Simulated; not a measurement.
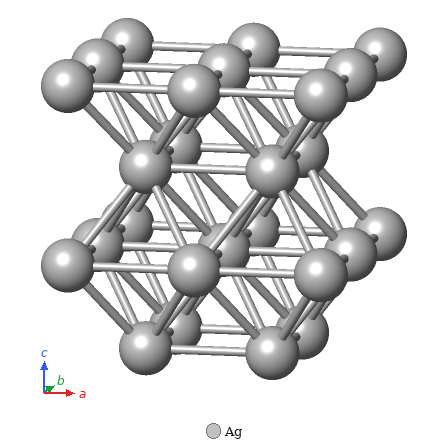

System: F on a slab of content Ag. The picture shows the clean slab (repeated in the plane, vacuum cut away).

The given structure:
```yaml
crystal:
  lattice:
    - [2.86690, 0.00000, 0.00000]
    - [0.00000, 2.86690, 0.00000]
    - [0.00000, 0.00000, 23.08160]
  atoms:
    - { symbol: Ag, position: [0.50000, 0.50000, 0.36826] }
    - { symbol: Ag, position: [0.00000, 0.00000, 0.45609] }
    - { symbol: Ag, position: [0.50000, 0.50000, 0.54421] }
    - { symbol: Ag, position: [0.00000, 0.00000, 0.63017] }
```

Input of one of the runs behind the figure:
```
crystal:
  lattice:
    - [2.866903682, 0.0, 0.0]
    - [0.0, 2.866903682, 0.0]
    - [0.0, 0.0, 25.0816211037]
  atoms:
    - { symbol: Ag, position: [0.5, 0.5, 0.3388935654] }
    - { symbol: Ag, position: [0.0, 0.0, 0.4197179677] }
    - { symbol: Ag, position: [0.5, 0.5, 0.5008162746] }
    - { symbol: Ag, position: [0.0, 0.0, 0.5799214907] }
    - { symbol: F, position: [0.0, 0.5, 0.6373340477] }
basis:
  ecutwfc: 420
kpoints:
  mp_grid: { grid: [10, 10, 1] }
hamiltonian:
  xc: pbesol
scf:
  occupations: { method: gaussian, width: 0.1 }
output:
  forces: true
  eigenvalues: true
relax:
  adjacent_minimum: "off"
  f_tol: 0.03
  max_steps: 70
  constraints: [{ sites: [0, 1] }]
efield:
  axis: 3
  dipole_correction: true
  ramp_width: 0.04
```

Command:
```bash
dft run input.yaml --threads 2 --pin off --max-ram 5120MiB --backend cpu --events-out ev --progress --plain --runs-dir out
```

Calculation: adsorption at several starting sites on a slab cut from the named crystal, one adsorbate a surface cell, the lower planes held, the adsorption energy counts from the clean slab and the free, spin-polarised adsorbate, negative where bound, plane waves with PAW datasets, Γ-centred k mesh. Level: PBEsol, no spin polarisation.

crystal formula Ag; crystal space group number 225; Miller index h 1; Miller index k 0; Miller index l 0; top plane Ag; bottom plane Ag; planes 4; surface cell (1, 1); slab thickness as cut 6.08 Å; vacuum 17 Å; surface area 8.219 Å²; wave cutoff 420 eV; k mesh 10×10×1; occupations Gaussian; smearing width 0.1 eV; boundary dipole corrected; adsorbate F.

Sites are named by a rule of distances and placed in fractions of the cell vectors a and b; the slab's top layers relax too; key: 1 = top site at (0.00, 0.00); 2 = bridge site at (0.00, 0.50); 3 = hollow over site at (0.50, 0.50).

Describe the result: the adsorption energy of each starting site.

Among these starts the lowest is no. 3, at −3.539 eV; the next, no. 2, is 0.439 eV higher. In rising order: no. 3 (−3.539), no. 2 (−3.100), no. 1 (−2.382), in eV. The height over highest slab atom, in Å, is 1.942 for no. 1, 1.519 for no. 2 and 1.126 for no. 3. The dipole change, in e Å, is −0.277 for no. 1, −0.221 for no. 2 and −0.178 for no. 3.

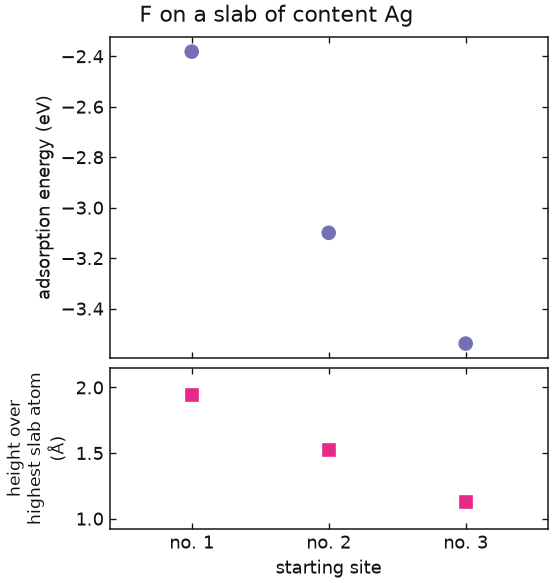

Note: no spin polarisation, a magnetic state may lie lower; xc potential rough in thin density.

Run times: 4 timed runs behind this (PBEsol relaxation; inputs of 4 to 5 atoms) took 27 to 71 s of wall time each, on 2 threads of Arm Neoverse V1 or Arm Neoverse V2. The hosts were shared, so the times are rough. The program was a development build.
